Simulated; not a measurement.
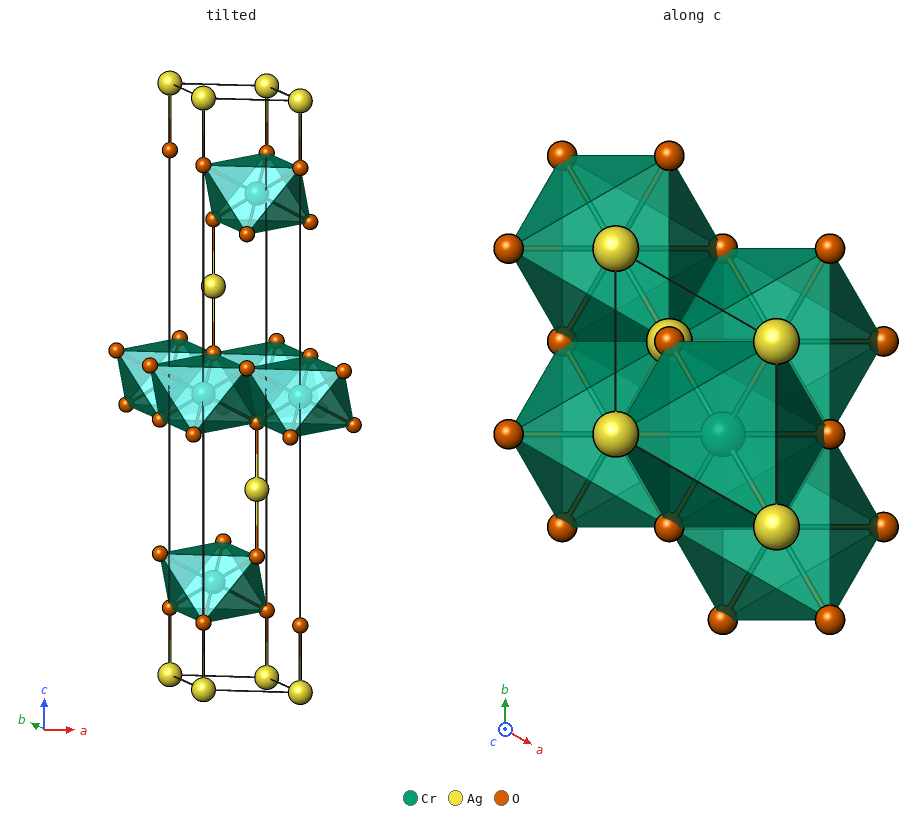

Drawn in the polyhedral manner and seen slightly off an axis and along the c axis. The parallelepiped is the conventional unit cell. Some neighbours outside the box are added.

CrAgO₂, delafossite (3R) type, space group R-3m (No. 166), a = 3.051 Å, b = 3.051 Å, c = 18.599 Å, α = 90.00°, β = 90.00°, γ = 120.00°. Its origin is a structure as deposited in the Crystallography Open Database. Earlier steps of the study, as a rule a relaxation of our own, may have changed the cell and positions, so they can lie some per cent off the listed ones. The program was used for an electronic-structure calculation on it.

This one geometry was computed with an electronic-structure code (DFT, plane waves, PAW) at five levels of theory: PBE+U with spin-orbit coupling (U_eff = 3.70 eV on Cr d), PBE+U (U_eff = 5.00 eV on Cr d), PBE+U (U_eff = 3.70 eV on Cr d), PBE+U (U_eff = 3.00 eV on Cr d) and PBE+U (U_eff = 2.00 eV on Cr d).

**Which level gives the highest pressure at this volume, and what does that say about its equilibrium volume?**

Highest: PBE+U (U_eff = 5.00 eV on Cr d) (0.9 GPa), which points to the largest equilibrium volume. Lowest, with the smallest volume: PBE+U (U_eff = 2.00 eV on Cr d) (-1.1 GPa). Levels within 0.5 GPa of each other can't be told apart.

**How does the band gap change with the level of theory?**

PBE+U (U_eff = 2.00 eV on Cr d): a gap of 1.32 eV on the k-mesh; PBE+U (U_eff = 3.00 eV on Cr d): a gap of 1.55 eV on the k-mesh; PBE+U with spin-orbit coupling (U_eff = 3.70 eV on Cr d): a gap of 1.66 eV on the k-mesh; PBE+U (U_eff = 3.70 eV on Cr d): a gap of 1.66 eV on the k-mesh; PBE+U (U_eff = 5.00 eV on Cr d): a gap of 1.81 eV on the k-mesh.

**Collect the results in a table.**

| level | cutoff (eV) | k-mesh of the run's cell | gap (eV) | pressure (GPa) | absolute moment (μB/atom) |
| --- | --- | --- | --- | --- | --- |
| PBE+U with spin-orbit coupling (U_eff = 3.70 eV on Cr d) | 420 | 10×10×10 | 1.66 | 0.0 | 0.81 |
| PBE+U (U_eff = 5.00 eV on Cr d) | 420 | 10×10×10 | 1.81 | 0.9 | 0.83 |
| PBE+U (U_eff = 3.70 eV on Cr d) | 420 | 10×10×10 | 1.66 | 0.0 | 0.81 |
| PBE+U (U_eff = 3.00 eV on Cr d) | 420 | 10×10×10 | 1.55 | -0.4 | 0.81 |
| PBE+U (U_eff = 2.00 eV on Cr d) | 420 | 10×10×10 | 1.32 | -1.1 | 0.79 |

Gaps are taken on the k-mesh or band path of each run.

Wall-clock times with 4 atoms in the input: PBE+U single point (4 runs), 5.7 to 7.6 s each; PBE+U single point with spin-orbit coupling, 2 min. They ran on 4 threads of Arm Neoverse V1. Launch command: `dft run input.yaml --threads 4 --pin off --max-ram 7168MiB --backend cpu --events-out ev --progress --plain --runs-dir out`. This isn't a like-for-like benchmark. The hosts were shared with other jobs. The program was a development build.
